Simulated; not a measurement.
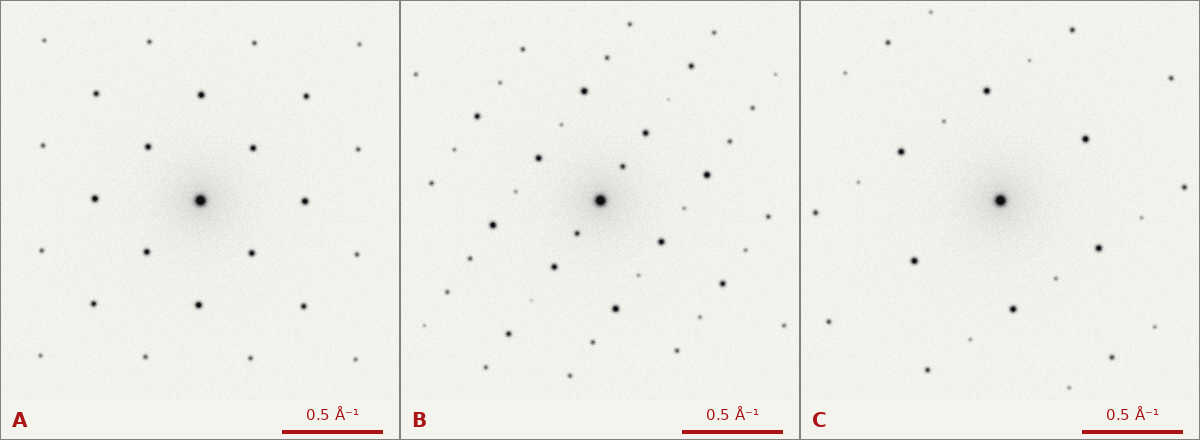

Computed electron diffraction patterns, 300 kV, single scattering only, B = 0.5 Å².

All three come from SnO, space group P4/nmm (No. 129), a = 3.808 Å, c = 4.936 Å. Structure: the geometry relaxed with the program, DFT r2SCAN, scalar-relativistic, plane waves, PAW.

```tsv
atom	site	symmetry	x	y	z
Sn	2c	4mm	0.5000	0.0000	0.7325
O	2b	-4m2	0.5000	0.5000	0.5000
```

**Assign the zone axes [001], [110], [201] to A, B and C.**

A is [001]: square net of 1 -1 0 at d = 2.69 Å and 1 1 0 at d = 2.69 Å, at 90.0°. B is [110]: rectangular net of 0 0 1 at d = 4.94 Å and 1 -1 0 at d = 2.69 Å, at 90.0°. C is [201]: rectangular net of 0 1 0 (itself extinct) at d = 3.81 Å and 1 0 -2 at d = 2.07 Å, at 90.0°.

Run time: the r2SCAN cell relaxation behind this (4 atoms in its input) took 22 s (wall time) on 4 threads of Arm Neoverse N1, with a peak memory of 0.64 GiB. The host was shared with other jobs. The program was a development build.
